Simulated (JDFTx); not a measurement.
## Energy of TiSe2 along an even scaling of the cell

System: TiSe2 (P-3m1, 3 atoms in the cell).
Method: Kohn-Sham DFT of a periodic cell, PBEsol, PseudoDojo-SR-PBEsol-0.4.1-standard, no spin polarisation (JDFTx 1.7.0 (patched build)).

The 7 runs differ only in the geometry, by an even scaling of the cell at fixed fractional positions. The structure derives from an entry of the Crystallography Open Database.

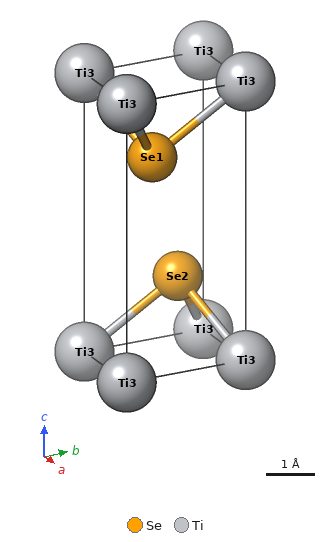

Figure 1. The structure of run 4 (ball-and-stick view of the cell of the calculation, seen slightly off an axis; atoms are numbered from 1 in the order of the input). An atom can appear more than once, as a periodic image.

### Input of run 4
```
lattice \
    6.6820715767    -3.3410357883     0.0000000000 \
    0.0000000000     5.7868437353     0.0000000000 \
    0.0000000000     0.0000000000    11.3459156523
coords-type Lattice
ion Se     0.6666666667     0.3333333333     0.7448000000 1
ion Se     0.3333333333     0.6666666667     0.2552000000 1
ion Ti     0.0000000000     0.0000000000     0.0000000000 1

ion-species pseudo/Se.upf
ion-species pseudo/Ti.upf
elec-cutoff 43 344
elec-ex-corr gga-PBEsol
kpoint-folding 9 9 5
elec-smearing Fermi 0.0018374661
elec-n-bands 30
electronic-SCF nIterations 100 energyDiffThreshold 1e-09
electronic-minimize nIterations 30 energyDiffThreshold 1e-7
forces-output-coords Cartesian

dump-name run.$VAR
dump End Ecomponents EigStats BandEigs Kpoints Forces Stress
```

Command:
```bash
jdftx -c 1 -i TiSe2.in -o TiSe2.out
```

Run 3 differs from it as follows:
```diff
-    6.6820715767    -3.3410357883     0.0000000000 \
-    0.0000000000     5.7868437353     0.0000000000 \
-    0.0000000000     0.0000000000    11.3459156523
+    6.6372241074    -3.3186120538     0.0000000000 \
+    0.0000000000     5.7480046877     0.0000000000 \
+    0.0000000000     0.0000000000    11.2697662729
```

### Results, with one run withheld

```csv
run,volume per atom (Å³),"free energy per atom, from the lowest run given (meV)",pressure (GPa)
1,20.371,5.84,3.19
2,20.804,0.00,1.14
3,21.237,?,?
4,21.671,3.54,−2.35
5,22.104,11.91,−3.83
6,22.538,24.09,−5.17
7,22.971,39.71,−6.37
```

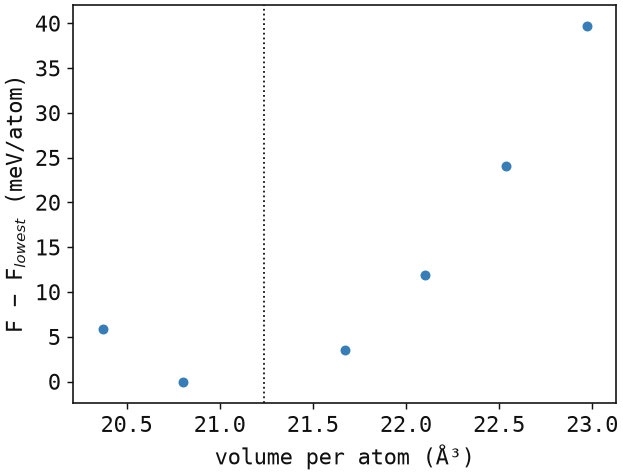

Figure 2. Free energy per atom of the runs given; the dotted line marks run 3.

Fit the runs given and predict run 3.

A cubic polynomial in V^(−2/3) (the Birch–Murnaghan form), fitted to the 6 runs given, misses them by at most 0.01 meV per atom. With x = V^(−2/3) − 0.12849 Å⁻², it reads F = 4.1539 − 3930.8 x + 7.5584e+05 x² + 5.3806e+05 x³ (meV per atom). At run 3 it gives −0.59 meV per atom, and the run itself gives −0.59. The slope of the fit gives a pressure −dF/dV of −0.68 GPa there, and the run prints −0.69 GPa. The fit has its minimum at 21.071 Å³ per atom, where V d²F/dV² gives 88.3 GPa. Cell shape and fractional positions are held, so this is the stiffness under even scaling; the relaxed bulk modulus wasn't computed and can be far lower in a crystal of layers, chains or molecules like this one.

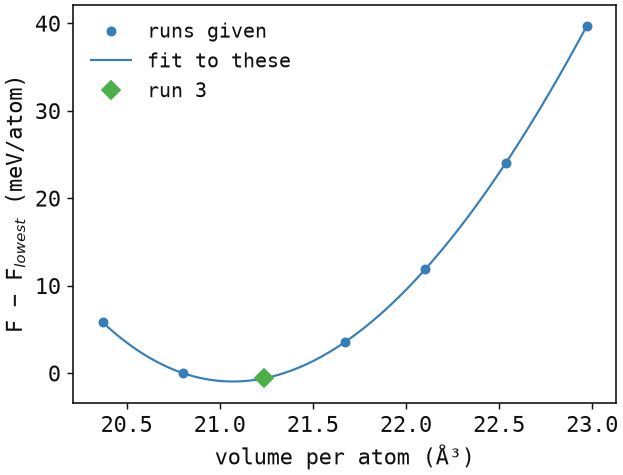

Figure 3. The fit and the withheld run.

### Some lines of the output (run 3)
```
[...]
unit cell volume = 429.951
     Etot =     -281.2108805518087138
        F =     -281.2111064405110596
	HOMO-LUMO gap: +0.002192
	Optical gap  : +0.014939 at state 3 ( [ +0.000000 +0.111111 +0.000000 ] spin 0 )
```

Timing: 7 timed runs behind this (PBEsol equation of state; inputs of 3 atoms) took 5.8 to 8.8 min of wall time each (median 6.1 min), on one thread of Arm Neoverse V2. The hosts were shared with other jobs, which can slow a run.
